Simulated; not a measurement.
# TaN: what the fields show

```xyz
8
Lattice="4.4226 0.0000 0.0000 0.0000 4.4226 0.0000 0.0000 0.0000 4.4226" Properties=species:S:1:pos:R:3 pbc="T T T"
Ta    2.2113    0.0000    0.0000
Ta    0.0000    2.2113    0.0000
Ta    0.0000    0.0000    2.2113
Ta    2.2113    2.2113    2.2113
N     0.0000    0.0000    0.0000
N     2.2113    2.2113    0.0000
N     2.2113    0.0000    2.2113
N     0.0000    2.2113    2.2113
```

Space group Fm-3m; a cell that goes back to a database of computed crystals (as listed there, or changed since), not necessarily the ambient phase; computed pressure about −11 GPa in this cell.

All numbers below come from Kohn-Sham DFT of a periodic cell, HSE06, built-in PAW.

The density is the valence pseudo-density of a PAW calculation; it isn't the true density close to the nuclei.

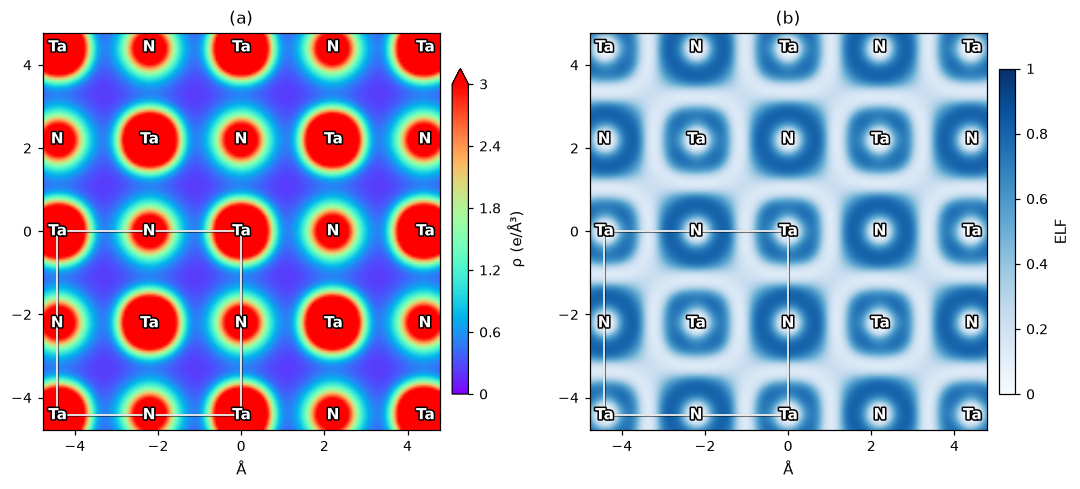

Figure 1. (a) valence electron density; (b) ELF on the (010) plane of the conventional cell.

Question: Interpret the plot.

Answer: The section cuts through Ta and N sites. Ta–N (2.21 Å): ρ at the midpoint is about 0.52 e/Å³; the ELF peaks at about 0.80 in the valence shell of N, 0.7 Å from its nucleus, and is about 0.15 at the midpoint; no shared electron pair shows on this line. Ta–Ta (3.13 Å): ρ at the midpoint is about 0.23 e/Å³; the ELF is about 0.20 at the midpoint (no localised pair shows between them). Between the atoms the lowest density in this plane is 0.23 e/Å³. The features right at Ta lie inside the PAW spheres, where the map follows smoothed inner orbitals and isn't to be read closely.

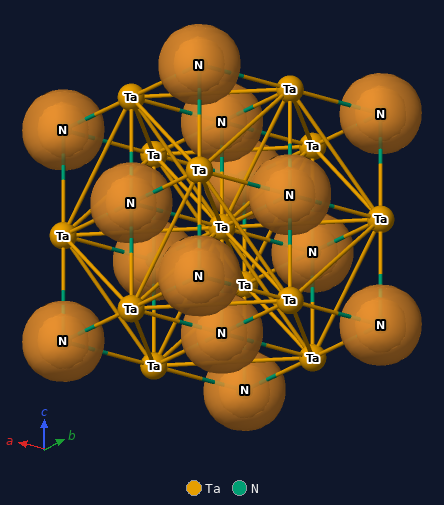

Figure 2. Isosurface of the ELF at 0.75 (orange), seen at an oblique angle. Only the valence region is drawn (cores and ρ < 0.01 e/Å³ removed). Sticks mark near contacts.

Question: What do the ELF domains correspond to?

Answer: The surface consists of four regions wrapped around N (the valence shell of each), counted in one cell of 8 atoms. Any copies at cell faces, edges or corners count once.

Question: Does the calculation make it a metal, or give it a gap?

Answer: It has no gap at the Fermi level in this calculation; for some compounds with open d or f shells that is a failure of the functional, or of the magnetic order tried, and not a property.

The HSE06 band structure behind this (2 atoms in its input) took 1.8 min of wall time on 2 threads of Arm Neoverse N1, with a peak memory of 0.61 GiB. The command was `dft run input.yaml --threads 2 --pin off --max-ram 5632MiB --backend cpu --events-out ev --progress --plain --runs-dir out`. The host was shared, so the time is rough. The program was a development build.
